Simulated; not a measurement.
Input of the run:

```
crystal:
  lattice:
    - [3.9992649839, 0.0, 0.0]
    - [-1.999632492, 3.4634650725, 0.0]
    - [0.0, 0.0, 5.0079866083]
  atoms:
    - { symbol: Co, position: [0.6666666667, 0.3333333333, 0.25] }
    - { symbol: Co, position: [0.0, 0.0, 0.5] }
    - { symbol: Co, position: [0.0, 0.0, 0.0] }
    - { symbol: Co, position: [0.3333333333, 0.6666666667, 0.75] }
    - { symbol: Ge, position: [0.3333333333, 0.6666666667, 0.25] }
    - { symbol: Ge, position: [0.6666666667, 0.3333333333, 0.75] }
basis:
  ecutwfc: 420
kpoints:
  mp_grid: { grid: [12, 12, 8] }
  band_path:
    path:
      - [[0.0, 0.0, 0.0], [0.5, 0.0, 0.0], [0.33333333, 0.33333333, 0.0], [0.0, 0.0, 0.0], [0.0, 0.0, 0.5], [0.5, 0.0, 0.5], [0.33333333, 0.33333333, 0.5], [0.0, 0.0, 0.5]]
      - [[0.5, 0.0, 0.5], [0.5, 0.0, 0.0]]
      - [[0.33333333, 0.33333333, 0.5], [0.33333333, 0.33333333, 0.0]]
    npoints: 14
hamiltonian:
  xc: pbe
scf:
  occupations: { method: gaussian, width: 0.1 }
  n_extra_bands: 15
output:
  forces: true
  stress: true
  eigenvalues: true
  populations: true
  dos: { projected: true, de: 0.02, nscf_kmesh: { grid: [18, 18, 12] } }
  bader: true
  write_density: true
  write_potential: true
  elf: true
  volumetric_format: npy
checkpoint:
  read: start.run
  write: ck
  compress: false
  write_wavefunctions: false
  write_every: 100000
```

Run as:
```bash
dft run input.yaml --threads 1 --pin off --max-ram 2560MiB --backend cpu --events-out ev --progress --plain --runs-dir out
```

What does the calculation give for the electronic structure? The path is Γ–M–K–Γ–A–L–H–A|L–M|H–K.

A metal: 4 bands cross the Fermi level along this path. At A the nearest levels lie 0.28 eV below and 2.09 eV above the Fermi level. The density of states at the Fermi level isn't well fixed here: it changes fast, and within 0.3 eV it runs from 5.8 to 12 per eV and cell. By projected weight, the states within 0.3 eV of the Fermi level are Co 3d almost alone.

The run has no spin polarisation, so a magnetic state may lie lower.

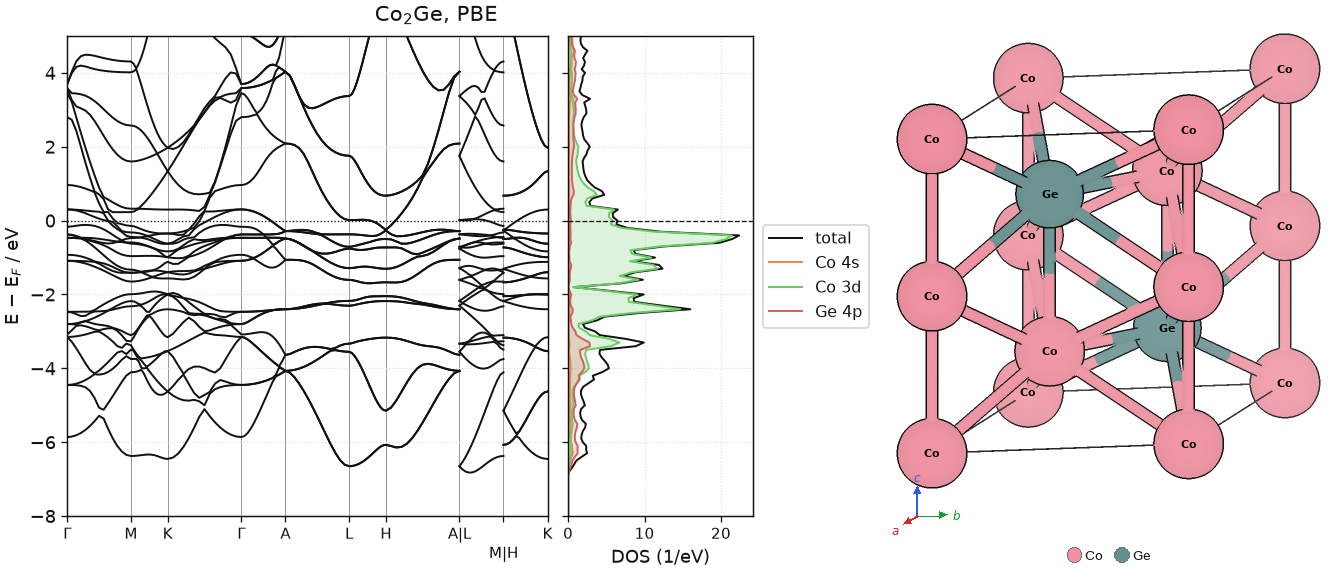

Band structure and density of states, beside the structure. Energies are counted from the Fermi level. The partial curves are projected on Löwdin-orthogonalised atomic shells.

Timing: the PBE single point behind this (6 atoms in its input) took 2.7 min on one thread of Intel Xeon Platinum 8259CL (Skylake/Cascade Lake), with a peak memory of 0.91 GiB. The host was shared with other jobs. The program was a development build.
